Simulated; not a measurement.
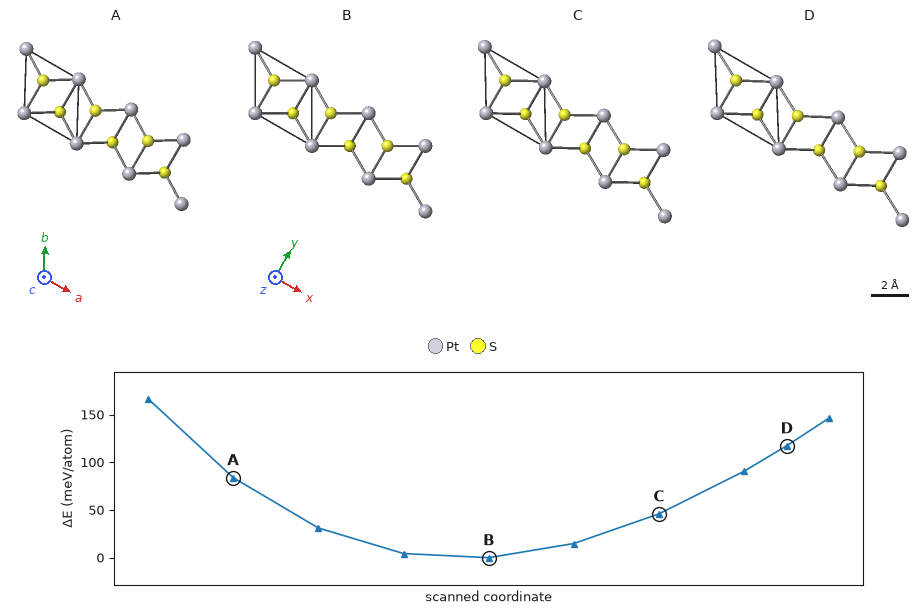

Frames of a one-coordinate scan of a crystal of PtS₂ (P-3m1). x, y and z are the Cartesian axes of the input. A ball-and-stick model of the cell of the calculation, repeated 3 × 1 × 2 with one cell outlined, seen along the c axis.

The calculation used DFT PBEsol, scalar-relativistic, plane waves, PAW. Settings: plane-wave cutoff 420 eV; k-point mesh 12 × 12 × 8; occupations gaussian; smearing width 0.05 eV; no spin polarisation. Energies (free energies at the smearing named) are counted from the cell as listed in its source, which wasn't relaxed.

**Which coordinate changes from frame to frame?**

The cell is strained along x alone, with the atoms kept at their fractional coordinates. In the frames the strain is −0.075 (A), 0.00 (B), 0.05 (C), 0.0875 (D). Of the computed points the lowest is at the strain 0.00, 0.0 meV/atom. The unrelaxed reference is under a pressure of −2.8 GPa, which tilts the curve. The distortion takes the space group from P-3m1 to C2/m. At the strain −0.10 the cell of the drawing goes a 3.543 → 3.189 Å, b 3.543 → 3.458 Å, γ 120.0° → 117.5°. The band gap on the mesh, 0.48 eV in the reference, closes at 0.10.

Limits of the set-up: without a dispersion correction the spacing of layers or molecules that only dispersion holds together is unreliable.

Cost: 10 of the runs behind this (PBEsol single point; inputs of 3 atoms) took 9.3 to 27 s of wall time each (median 18 s), on one thread of Arm Neoverse V1. Launch command: `dft run input.yaml --threads 1 --pin off --max-ram 2560MiB --backend cpu --events-out ev --progress --plain --runs-dir out`. The hosts were shared, and the program was a development build.
